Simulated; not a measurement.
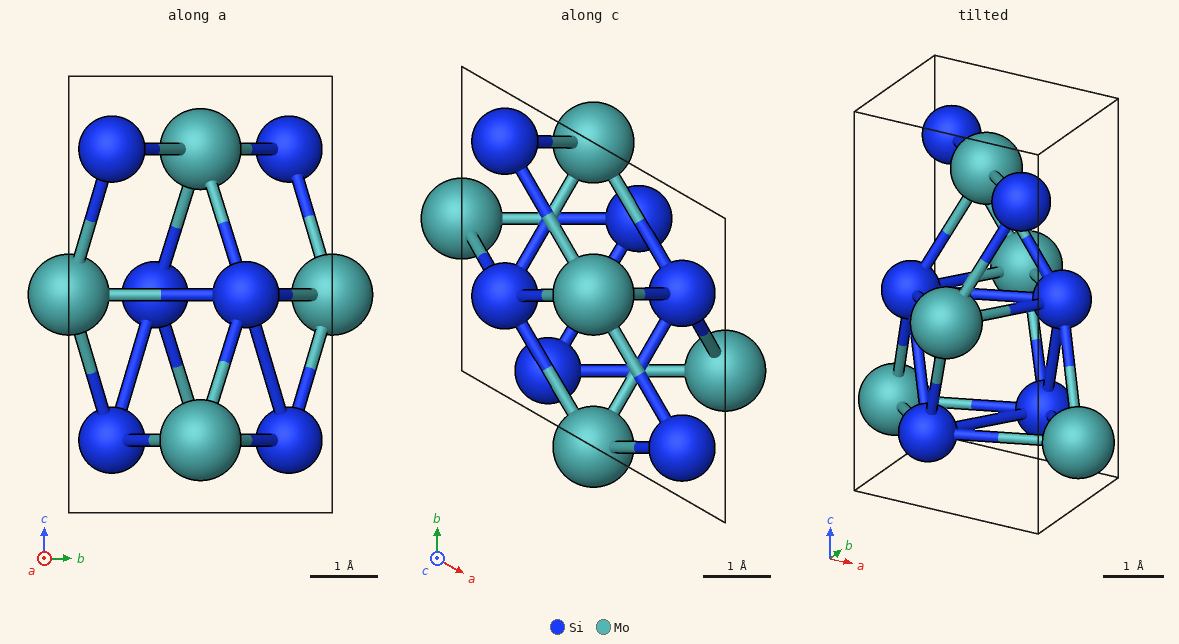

Drawn in the ball-and-stick manner and seen along the a axis, along the c axis and slightly off an axis. The wireframe shows the conventional unit cell.

The box has a = 4.59 Å, b = 4.59 Å, c = 6.58 Å, α = 90.00°, β = 90.00°, γ = 120.00°.

Q: What is the chemical formula?

A: Si2Mo. The cell holds 6 Si, 3 Mo, counting shared atoms by their share.

Q: Identify the space group.

A: P6_222 (No. 180), with Si on 6j and Mo on 3d.

It derives from a structure listed in the Materials Project. Earlier steps of the study may have refined or changed the cell and positions. A calculation with the program used it as input.

The r2SCAN single point behind this (9 atoms in its input) took 24 s of wall time on one thread of Arm Neoverse V1, with a peak memory of 0.6 GiB. The host was shared, and the program was a development build.
